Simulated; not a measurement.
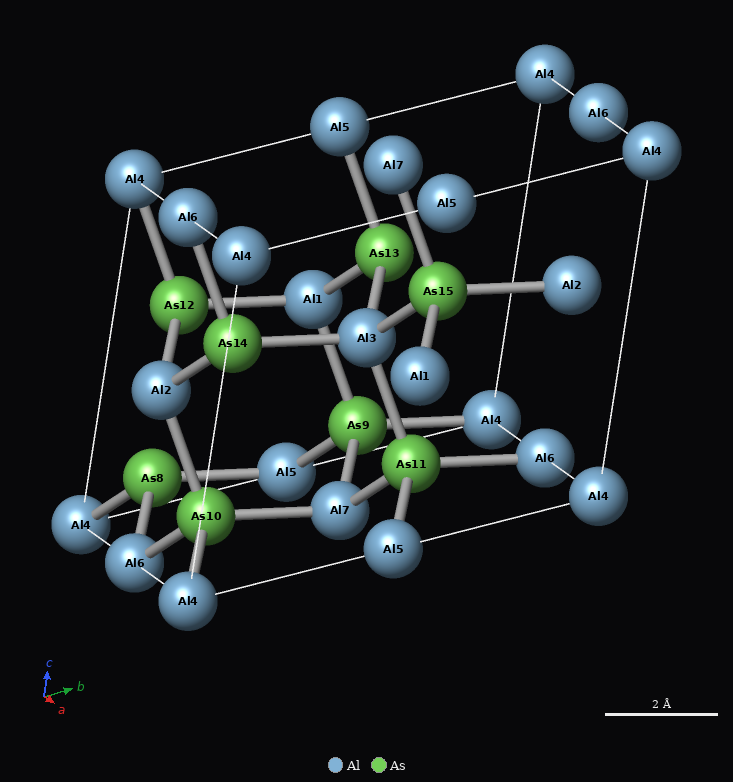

Fig. 1: The starting structure (ball-and-stick view of the cell of the calculation, seen slightly off an axis; atoms are numbered from 1 in the order of the input). Near neighbours in the crystal (not all of them lie inside the picture): Al has 4 As at 2.48 Å; As has 3 Al at 2.48 Å; As has 4 Al at 2.48 Å.

# Al$_{7}$As$_{8}$: geometry relaxation (part 1 of 2)

Al$_{7}$As$_{8}$ (defect cell, 15 atoms in the cell), computed with DFT PBE, scalar-relativistic, plane waves, PAW, spin-polarised.

The structure derives from a Materials Project entry. It belongs to a series of runs on one base structure; here: Al vacancy (site a), charge +0, atoms relaxed at the host's cell. Figures and captions count atoms from 1; the log counts them from 0 in places.

**What the program printed**
```
Engine: dft, x86_64-unknown-linux-gnu
Pseudopotentials: kind: paw
Pseudopotential: Al, paw, valence charge 3, recommended cutoff 420 eV (normal), Al.paw
Pseudopotential: As, paw, valence charge 15, recommended cutoff 420 eV (normal), As.paw
Functional definition: PBE
  parameter kappa = 0.804
  parameter beta = 0.06672455060314922
  exchange = pbe_x(kappa = kappa, mu = beta*pi^2/3)
  correlation = pbe_c(beta = beta)
Crystal: 15 atoms, lattice volume = 375.854 Å³
Basis set: ecut = 420 eV, 7391 PW (Γ), exchange–correlation on 120×120×120 points (8 copies of the dense FFT grid, shifted against one another)
Bands: 86, of which v1, the nominal top of the filled ones, is band 71 counted from 1 (70 counted from 0)
Symmetry: 24 space group operations
Space group: F-43m (ITA 216), of the structure as read, at distance tolerance 7.2e-5 Å
Magnetic group: BNS 216.74 (UNI 1576), of the structure as read, at distance tolerance 7.2e-5 Å
k-points: 3 of 8
Non-local potential: Al, projectors of the file, l = 0: 2, l = 1: 2, l = 2: 1
Non-local potential: As, projectors of the file, l = 0: 2, l = 1: 2, l = 2: 3, l = 3: 1
PAW form: soft (Blöchl's): semilocal exchange-correlation on the pseudo side does not see the compensation charge
PAW one-centre angular grid: Al, 110 points (default); XC on 64 Gauss nodes
PAW one-centre angular grid: As, 590 points (default); XC on 64 Gauss nodes
Initial density: superposition of atomic densities (chi_scale 0.1, normalization cell)
Starting moments: Σ|m| = 1 μB on 4 of 15 sites
Initial wavefunctions: pseudopotential atomic-orbital guess
Functional: x = pbe(κ = 0.804, μ = 0.2195149727645171), c = pbe(β = 0.06672455060314922)
SCF iter   1: F=—  HF=-42616.430594 eV  |F-HF|=—  |Δ(HF+E_count)|=         —  Δρ=1.98e-2 (↑1.97e-2 ↓1.98e-2)  dr2=5.85e0  dr2_m=3.04e-1  M=0.250 μB ∫|m|=0.272 μB  β_m=0.30  ethr=3.10e-3  ⟨swp⟩=6.3  Hψ=1973  notcnv=0  defer=10
preconditioner: auto → Resta (q_TF=auto, 2.317 Å⁻¹)  ε∞=4.2  [insulator: Δε(μ)=0.111 eV  Ē_g=8.301 eV  σ=0.010 eV  W_gap=0.66  n_scr=64 (ndim 8)  ℏωp=15.0 eV  f_vac=0.000  D(μ)=38.56/eV (n_scr^D=530)  ε∞_Penn≈4.2]
spin=Collinear: Resta preconditioning applied to the charge; magnetization (m = ρ↑ − ρ↓) channel mixes plain (no charge-response kernel on spin).
SCF iter   2: F=—  HF=-42615.802869 eV  |F-HF|=—  |Δ(HF+E_count)|=   6.28e-1  Δρ=1.45e-2 (↑1.45e-2 ↓1.45e-2)  dr2=3.08e0  dr2_m=1.50e-1  M=0.250 μB ∫|m|=0.267 μB  β_m=0.30  ethr=3.10e-3  ⟨swp⟩=1.0  Hψ=594  notcnv=0  defer=18
SCF iter   3: F=—  HF=-42615.156572 eV  |F-HF|=—  |Δ(HF+E_count)|=   6.46e-1  Δρ=5.63e-3 (↑5.40e-3 ↓5.63e-3)  dr2=1.24e-1  dr2_m=7.42e-2  M=0.250 μB ∫|m|=0.265 μB  β_m=0.30  ethr=2.19e-3  ⟨swp⟩=2.3  Hψ=694  notcnv=0  defer=46
SCF iter   4: F=—  HF=-42615.164848 eV  |F-HF|=—  |Δ(HF+E_count)|=   8.28e-3  Δρ=3.66e-3 (↑3.42e-3 ↓3.66e-3)  dr2=2.74e-2  dr2_m=3.67e-2  M=0.250 μB ∫|m|=0.264 μB  β_m=0.30  ethr=8.80e-5  ⟨swp⟩=2.0  Hψ=940  notcnv=0  defer=50
SCF iter   5: F=—  HF=-42615.182445 eV  |F-HF|=—  |Δ(HF+E_count)|=   1.76e-2  Δρ=2.42e-3 (↑2.30e-3 ↓2.42e-3)  dr2=4.69e-3  dr2_m=1.81e-2  M=0.250 μB ∫|m|=0.263 μB  β_m=0.30  ethr=1.94e-5  ⟨swp⟩=2.3  Hψ=644  notcnv=0  defer=50
SCF iter   6: F=—  HF=-42615.187850 eV  |F-HF|=—  |Δ(HF+E_count)|=   5.40e-3  Δρ=1.66e-3 (↑1.66e-3 ↓1.60e-3)  dr2=7.79e-4  dr2_m=8.95e-3  M=0.250 μB ∫|m|=0.263 μB  β_m=0.30  ethr=3.33e-6  ⟨swp⟩=2.7  Hψ=886  notcnv=0  defer=50
SCF iter   7: F=—  HF=-42615.188708 eV  |F-HF|=—  |Δ(HF+E_count)|=   8.59e-4  Δρ=1.16e-3 (↑1.16e-3 ↓1.12e-3)  dr2=1.72e-4  dr2_m=4.44e-3  M=0.250 μB ∫|m|=0.263 μB  β_m=0.30  ethr=5.52e-7  ⟨swp⟩=2.0  Hψ=812  notcnv=0  defer=50
Mixer restart at iter 7: flushing history
spin-set hold released at iteration 7 (site moments contracting): the magnetisation degrees of freedom join the quasi-Newton model from the next iteration; the mixer history was flushed
SCF iter   8: F=—  HF=-42615.189136 eV  |F-HF|=—  |Δ(HF+E_count)|=   4.27e-4  Δρ=8.15e-4 (↑8.15e-4 ↓7.93e-4)  dr2=1.05e-4  dr2_m=2.20e-3  M=0.250 μB ∫|m|=0.262 μB  β_m=0.65  ethr=1.22e-7  ⟨swp⟩=2.5  Hψ=812  notcnv=0  defer=50
SCF iter   9: F=—  HF=-42615.189587 eV  |F-HF|=—  |Δ(HF+E_count)|=   4.51e-4  Δρ=2.68e-5 (↑2.68e-5 ↓2.46e-5)  dr2=1.09e-5  dr2_m=8.35e-7  M=0.250 μB ∫|m|=0.263 μB  β_m=0.58  ethr=7.48e-8  ⟨swp⟩=2.0  Hψ=888  notcnv=0  defer=50
SCF iter  10: F=—  HF=-42615.189583 eV  |F-HF|=—  |Δ(HF+E_count)|=   3.46e-6  Δρ=1.62e-5 (↑1.62e-5 ↓1.50e-5)  dr2=3.56e-6  dr2_m=3.61e-7  M=0.250 μB ∫|m|=0.263 μB  β_m=0.79  ethr=7.76e-9  ⟨swp⟩=16.2  Hψ=4649  notcnv=0
SCF iter  11: F=—  HF=-42615.189590 eV  |F-HF|=—  |Δ(HF+E_count)|=   6.26e-6  Δρ=6.58e-6 (↑6.58e-6 ↓6.43e-6)  dr2=9.04e-7  dr2_m=3.55e-8  M=0.250 μB ∫|m|=0.263 μB  β_m=0.90  ethr=2.52e-9  ⟨swp⟩=9.7  Hψ=3126  notcnv=0
SCF iter  12: F=-42615.189592 eV  HF=-42615.189592 eV  |F-HF|=2.79e-8  |Δ(HF+E_count)|=   1.87e-6  Δρ=1.13e-6 (↑1.13e-6 ↓1.11e-6)  dr2=3.08e-8  dr2_m=5.76e-10  M=0.250 μB ∫|m|=0.263 μB  ethr=6.41e-10  ⟨swp⟩=9.5  Hψ=3021  notcnv=0
SCF 1 converged in 12 iterations: F = -42615.189592 eV  dr2 = 3.08e-8
  greatest PAW one-centre occupation: 0.999 electrons in one spin orbital (limit 2), on the As atom at site 13 (counted from 0), in its partial waves of l = 2
relax step   1: F+E_penalty+E_count = -42615.18959162 eV  Δ(F+E_penalty+E_count) = +0.000e0 eV  max|allowed force component| = 8.121e-2 eV/Å  Δτ_max = 0.0000 Å  (12 SCF iters, dr2 threshold 1.56e-5 eV, accepted)
Initial density: handed on by an earlier stage of this run
Starting moments: Σ|m| = 1 μB on 4 of 15 sites; this step starts from the density that it was given
Initial wavefunctions: those handed on with the density
iter 1 solved again at ethr=4.34e-7 eV; its pass at ethr=3.10e-3 eV (dr2=6.12e-4 eV) is discarded
SCF iter   1: F=—  HF=-42615.191457 eV  |F-HF|=—  |Δ(HF+E_count)|=         —  Δρ=1.43e-4 (↑1.43e-4 ↓1.42e-4)  dr2=6.34e-4  dr2_m=9.54e-6  M=0.250 μB ∫|m|=0.262 μB  β_m=0.30  ethr=4.34e-7  ⟨swp⟩=2.0  Hψ=1402  notcnv=0  defer=50
preconditioner: auto → Resta (q_TF=auto, 2.317 Å⁻¹)  ε∞=4.4  [insulator: Δε(μ)=0.134 eV  Ē_g=8.101 eV  σ=0.010 eV  W_gap=0.67  n_scr=64 (ndim 8)  ℏωp=15.0 eV  f_vac=0.012  D(μ)=38.57/eV (n_scr^D=530)  ε∞_Penn≈4.4]
spin=Collinear: Resta preconditioning applied to the charge; magnetization (m = ρ↑ − ρ↓) channel mixes plain (no charge-response kernel on spin).
SCF iter   2: F=—  HF=-42615.191386 eV  |F-HF|=—  |Δ(HF+E_count)|=   7.05e-5  Δρ=1.09e-4 (↑1.09e-4 ↓1.09e-4)  dr2=3.67e-4  dr2_m=4.79e-6  M=0.250 μB ∫|m|=0.262 μB  β_m=0.65  ethr=4.34e-7  ⟨swp⟩=1.0  Hψ=466  notcnv=0  defer=50
SCF iter   3: F=—  HF=-42615.191315 eV  |F-HF|=—  |Δ(HF+E_count)|=   7.12e-5  Δρ=1.96e-5 (↑1.96e-5 ↓1.95e-5)  dr2=1.10e-5  dr2_m=1.98e-8  M=0.250 μB ∫|m|=0.262 μB  β_m=0.81  ethr=2.60e-7  ⟨swp⟩=2.0  Hψ=641  notcnv=0  defer=50
SCF iter   4: F=—  HF=-42615.191302 eV  |F-HF|=—  |Δ(HF+E_count)|=   1.29e-5  Δρ=5.55e-6 (↑5.55e-6 ↓5.51e-6)  dr2=8.92e-7  dr2_m=2.76e-9  M=0.250 μB ∫|m|=0.262 μB  β_m=0.74  ethr=7.82e-9  ⟨swp⟩=2.0  Hψ=768  notcnv=0  defer=50
SCF iter   5: F=—  HF=-42615.191302 eV  |F-HF|=—  |Δ(HF+E_count)|=   6.73e-8  Δρ=3.21e-6 (↑3.21e-6 ↓3.20e-6)  dr2=2.25e-7  dr2_m=9.96e-10  M=0.250 μB ∫|m|=0.262 μB  β_m=0.82  ethr=6.33e-10  ⟨swp⟩=2.0  Hψ=888  notcnv=0  defer=50
SCF iter   6: F=-42615.191302 eV  HF=-42615.191302 eV  |F-HF|=2.00e-8  |Δ(HF+E_count)|=   1.86e-7  Δρ=1.03e-6 (↑1.01e-6 ↓1.03e-6)  dr2=2.58e-8  dr2_m=3.01e-11  M=0.250 μB ∫|m|=0.262 μB  ethr=7.09e-11  ⟨swp⟩=13.2  Hψ=3141  notcnv=0
SCF 2 converged in 6 iterations: F = -42615.191302 eV  dr2 = 2.58e-8
  greatest PAW one-centre occupation: 0.999 electrons in one spin orbital (limit 2), on the As atom at site 11 (counted from 0), in its partial waves of l = 2
relax step   2: F+E_penalty+E_count = -42615.19130231 eV  Δ(F+E_penalty+E_count) = -1.711e-3 eV  max|allowed force component| = 9.065e-3 eV/Å  Δτ_max = 0.0083 Å  (6 SCF iters, accepted)
```

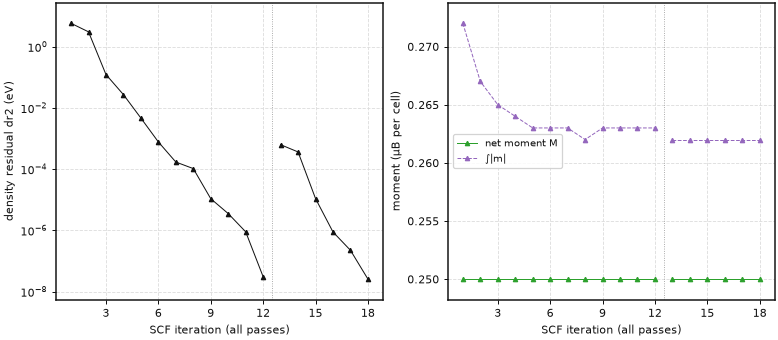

Fig. 2: Convergence of the self-consistent field: density residual dr2 and magnetic moment against the SCF iteration. The dotted lines part the SCF passes of the relaxation: geometry steps, rejected trials and re-solves on a re-selected basis. The passes take 12 and 6 iterations. The net moment stays at 0.2 μB per cell.

```
SCF converged after 6 iterations
Magnetization: 0.2500 μB (70.6250 up, 70.3750 down)
Absolute magnetization: 0.2606 μB (∫|ρ↑−ρ↓|, with the PAW one-centre terms)
Spin contamination: 0.0006 ħ² per cell (⟨S²⟩ above its minimum at these occupations)
Per-site moments (μB) at R_I (Å): [(0.0006533976383146511, 1.0212691271432393), (0.000653397638314609, 1.02126912714324), (0.0006533976383146511, 1.0212691271432384), (0.0006533976383146664, 1.0212691271432397), (0.0006533976383146498, 1.021269127143238), (0.0006533976383146127, 1.0212691271432381), (0.0003158159894645835, 1.0226868870226966), (0.028821663958536504, 1.0247967395435142), (-7.688228177617458e-5, 1.021269127143238), (-7.688228177615037e-5, 1.0212691271432381), (-7.688228177624733e-5, 1.0212691271432393), (0.028821663958536668, 1.0247967395435156), (0.02882166395853646, 1.024796739543515), (0.028821663958536525, 1.0247967395435147), (-7.688228177627224e-5, 1.0212691271432384)]
Free energy (F): -42615.191302 eV
Harris-Foulkes:  -42615.191302 eV  (|F-HF|=2.00e-8)
Internal energy: -42615.189374 eV  (E = F + TS)
E sigma→0 (E₀):  -42615.190338 eV
Entropy (-TS):   -0.001928 eV (-0.129 meV/atom)
Fermi energy:    5.711702 eV
--- Per-component energies (eV) ---
  E_band       = -2270.512545
  E_kinetic    = 978.408692
  E_local      = -17236.591645  (includes V_loc(G=0)·N_el)
  E_nonlocal   = -5291.884468
  E_hartree    = 9140.637136
  E_xc         = -905.516660
  E_vxc        = -828.307510  (∫ρ·V_xc dr)
  E_paw        = -17955.377098  (= ΣΔE_a)
  E_vpaw       = 1826.588835  (= ΣTr[D̂ρ^β])
  E_aug_tail   = 0.000055  (compensation charges beyond the density's cutoff)
  E_ewald      = -11344.865387
  E_smearing   = -0.001928  (= −TS)
  E_closure    = -0.000000  (closes the sum)
  Σ components = -42615.191302   (vs F -42615.191302, Δ=0.00e0)
--- Forces (eV/Å), atoms counted from 1 ---
  atom   1  Al     0.00000000     0.00000000    -0.00906521
  atom   2  Al     0.00906521     0.00000000    -0.00000000
  atom   3  Al     0.00000000    -0.00906521     0.00000000
  atom   4  Al     0.00000000     0.00906521    -0.00000000
  atom   5  Al    -0.00906521     0.00000000    -0.00000000
  atom   6  Al     0.00000000     0.00000000     0.00906521
  atom   7  Al     0.00000000     0.00000000    -0.00000000
  atom   8  As     0.00182878    -0.00182878    -0.00182878
  atom   9  As     0.00562414    -0.00562414     0.00562414
  atom  10  As    -0.00562414    -0.00562414    -0.00562414
  atom  11  As     0.00562414     0.00562414    -0.00562414
  atom  12  As    -0.00182878    -0.00182878     0.00182878
  atom  13  As     0.00182878     0.00182878     0.00182878
  atom  14  As    -0.00182878     0.00182878    -0.00182878
  atom  15  As    -0.00562414     0.00562414     0.00562414
  max |Σ_I F_I| component: 4.35e-16 eV/Å
--- Band table (eV; the first three rows and the last of 6) ---
  k-point 0 ↑: bands = ["-29.2684", "-29.2676", "-29.2676", "-29.2676", "-29.2453", "-29.2453", "-29.2451", "-29.2451", "-29.2451", "-29.2442", "-29.2442", "-29.2442", "-29.1764", "-29.1764", "-29.1764", "-29.1763", "-29.1763", "-29.1761", "-29.1761", "-29.1761", "-28.9315", "-28.9315", "-28.9312", "-28.9312", "-28.9312", "-28.9304", "-28.9304", "-28.9304", "-28.9293", "-28.9282", "-28.9282", "-28.9282", "-28.9213", "-28.9213", "-28.9213", "-28.9211", "-28.9211", "-28.9206", "-28.9206", "-28.9206", "-6.1189", "-4.8537", "-4.8537", "-4.8537", "-4.6802", "-4.2980", "-4.2980", "-4.2980", "0.0342", "0.1531", "0.1531", "0.1541", "0.1541", "0.1541", "2.4547", "3.3557", "3.3557", "3.3557", "3.6551", "3.6551", "3.6551", "4.6379", "4.6379", "4.6379", "4.6596", "4.6596", "5.1151", "5.1151", "5.1151", "6.0371", "6.0371", "6.0371", "7.1678", "7.1678", "7.1678", "7.2793", "7.5962", "7.6878", "7.6878", "7.6878", "7.9401", "7.9401", "9.8141", "9.8141", "9.8141", "10.1248"]
  k-point 1 ↑: bands = ["-29.2682", "-29.2678", "-29.2676", "-29.2676", "-29.2453", "-29.2453", "-29.2451", "-29.2449", "-29.2449", "-29.2445", "-29.2445", "-29.2442", "-29.1764", "-29.1763", "-29.1763", "-29.1763", "-29.1763", "-29.1762", "-29.1762", "-29.1761", "-28.9313", "-28.9313", "-28.9311", "-28.9310", "-28.9310", "-28.9307", "-28.9307", "-28.9304", "-28.9291", "-28.9284", "-28.9282", "-28.9282", "-28.9213", "-28.9212", "-28.9212", "-28.9210", "-28.9210", "-28.9209", "-28.9209", "-28.9206", "-5.6735", "-5.4965", "-4.7020", "-4.7020", "-4.6458", "-4.5283", "-4.5283", "-4.3969", "0.4751", "0.5192", "0.5192", "0.6164", "0.6164", "1.8525", "2.2091", "2.6027", "2.8052", "2.8052", "3.0030", "3.0030", "3.2464", "3.8633", "3.8961", "3.8961", "3.9169", "4.3875", "4.3875", "4.5877", "4.9802", "4.9802", "5.8422", "5.8422", "7.9234", "7.9778", "8.0211", "8.0211", "8.0499", "8.4745", "8.4745", "9.9763", "10.2975", "10.2975", "10.5485", "10.5834", "10.5834", "10.6726"]
```

Run time: the PBE relaxation behind this (15 atoms in its input) took 6.3 s of wall time on 4 threads of AMD EPYC 9R14 (Zen 4), with a peak memory of 1 GiB. The command was `dft run input.yaml --threads 4 --pin off --max-ram 8192MiB --backend cpu --events-out ev --progress --plain --runs-dir out`. The machine was shared with other jobs. The program was a development build.
